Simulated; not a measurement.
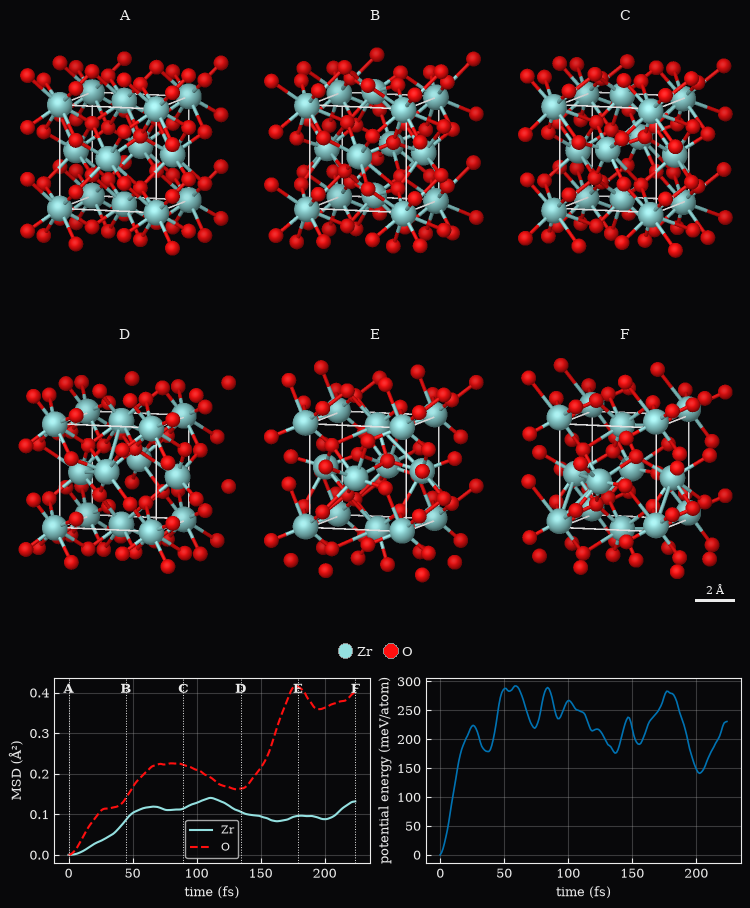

A Born-Oppenheimer molecular dynamics run of a 12-atom cell of ZrO2 (set up in P4_2/nmc), 224 fs long. The cell was cut from the crystal with space group P4_2/nmc. Frames (A at 0 fs, B at 45 fs, C at 90 fs, D at 134 fs, E at 179 fs, F at 224 fs) and the history of the run. Style: ball-and-stick. Shown: the simulation cell, slightly off an axis. Bonds to atoms that aren't drawn are left out.

These are results of DFT PBEsol, scalar-relativistic, plane waves, PAW, not measurements. Settings: plane-wave cutoff 420 eV; k-point mesh 2 × 2 × 2; Fermi-Dirac smearing 0.24 eV; low-accuracy preset; volume 1.15 times that of the reference cell; Langevin thermostat (NVT); set temperature 2800 K; time step 1.12 fs; friction 0.02 per fs.

**Describe the run.**

The mean temperature in the second half is 2742 K (standard deviation 496 K). The potential energy in the second half lies on average 213 meV per atom above the first frame. Root-mean-square distances from the starting positions over the second half, with the common drift of all atoms taken out: O 0.54 Å, Zr 0.32 Å. Against the typical shortest distance between atoms in the first frame, about 2.2 Å these are large excursions, but over 224 fs one can't yet tell strong vibration from the start of diffusion.

Limits of the set-up: the program's low-accuracy preset was used.

PAW datasets: the set soft_1.

Run time: the PBEsol dynamics run behind this (12 atoms in its input) took 16 min of wall time on one thread of Arm Neoverse V1, with a peak memory of 0.46 GiB. Command: `dft run input.yaml --threads 1 --pin off --max-ram 3072MiB --backend cpu --events-out ev --progress --plain --runs-dir out`. The host was shared, and the program was a development build.
